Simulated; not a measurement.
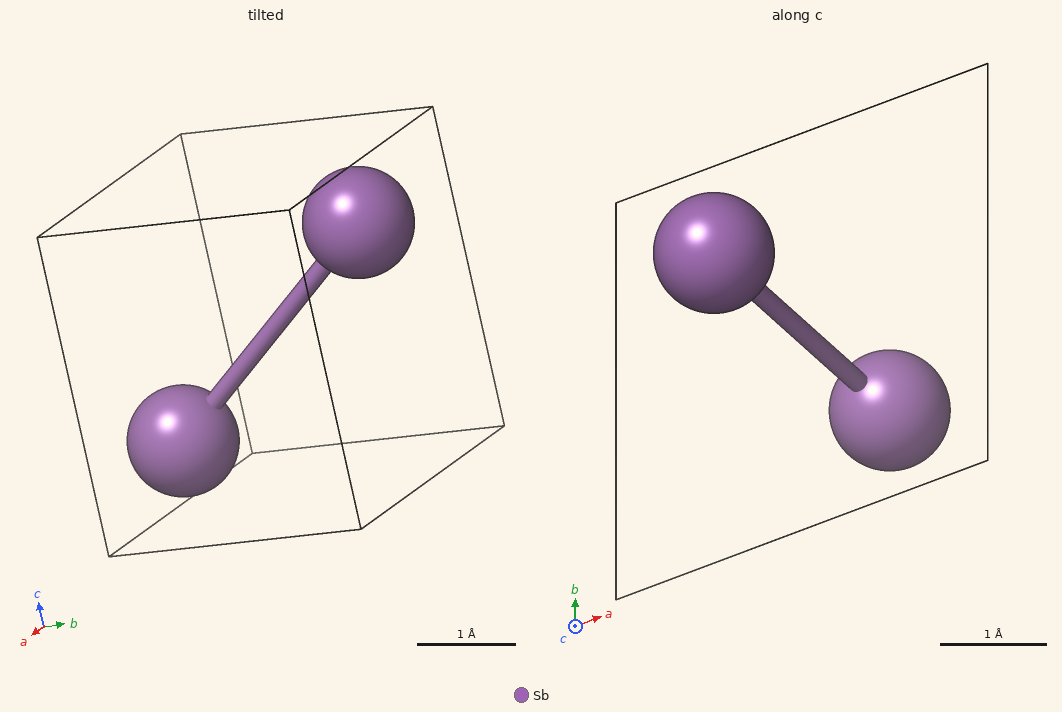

This ball-and-stick model is shown slightly off an axis and along the c axis. The parallelepiped is the conventional unit cell.

Cell dimensions are a = 4.301 Å, b = 4.301 Å, c = 4.493 Å, α = 61.40°, β = 61.40°, γ = 60.00°.

Bond cut-offs: Sb–Sb up to 3.25 Å (cut-off distances).

How many atoms belong to the cell?

2 (antimony), counting shared atoms by their share.

What is the Hermann-Mauguin symbol of the space group?

P-1 (No. 2).

Starting structure: a measured structure from the Crystallography Open Database. The cell was then strained or its atoms displaced on purpose. The program was used for an electronic-structure calculation on it.

Time and hardware: the PBEsol single point behind this (2 atoms in its input) took 57 s (wall time) on one thread of Arm Neoverse V2, with a peak memory of 0.92 GiB. The host was shared with other jobs. The program was a development build.
